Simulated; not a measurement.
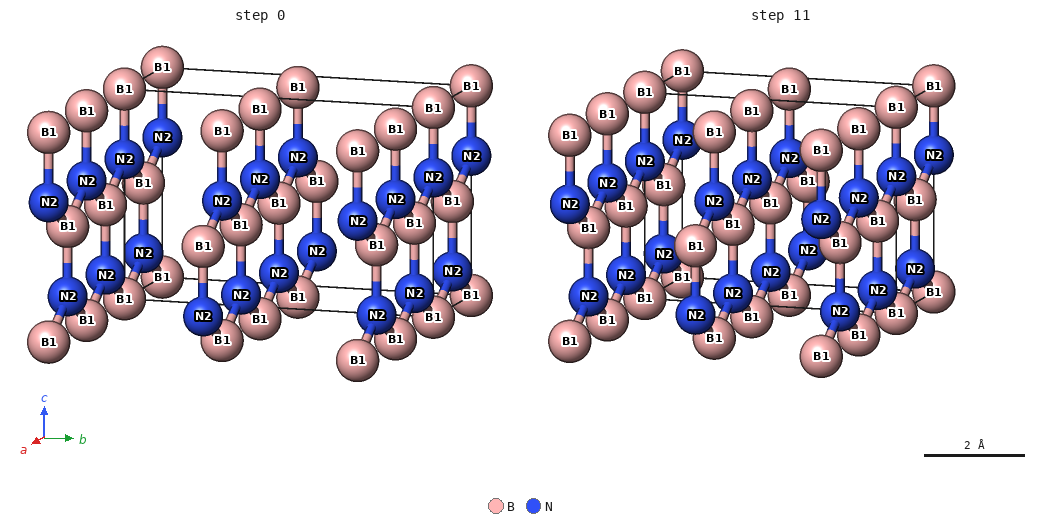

The structure of solid BN (set up in Fmm2) before (left) and after (right) a relaxation, at one scale.

A ball-and-stick model of the conventional cell (4 times the calculation's cell), repeated 3 × 1 × 1 with one cell outlined, seen slightly off an axis. Lengths and directions refer to the drawn axes.

Case: relaxed at 20 GPa.

Level of theory: DFT LDA, scalar-relativistic, plane waves, PAW. Set-up: plane-wave cutoff 420 eV; k-point mesh 12 × 12 × 12; occupations fixed; target pressure 20 GPa; no spin polarisation; cell and atoms relaxed; force threshold 0.001 eV/Å; at most 60 steps.

Summarise the run.

Answer. The run was cut off at its time limit before it had confirmed the relaxation, so the last structure need not be the relaxed one. No atom moves by more than 0.005 Å relative to the cell. The drawn cell changes as follows: a 2.490 → 2.466 Å (−1.0 %), b 6.555 → 5.335 Å (−18.6 %), c 4.307 → 4.234 Å (−1.7 %); the volume changes by −20.8 %. Near-neighbour distances that change, for instance: B1–N2 1.437 → 1.418 Å. The space group stays Fmm2 (No. 42). Over 9 accepted moves (11 points after the start) the energy rises by 0.158 eV per cell of the calculation. With the target pressure of 20 GPa, the enthalpy E + pV changes by −0.298 eV per cell of the calculation. The pressure goes from 0.00 to 20.00 GPa. At 2 points the geometry stayed and the basis and grid were re-selected for the new cell (energy shift of 6.1 meV per cell of the calculation at most each time).

Time and hardware: the LDA cell relaxation behind this (2 atoms in its input) was stopped at its time limit after 1.7 min of wall time on one thread (processor not recorded). The program was a development build.
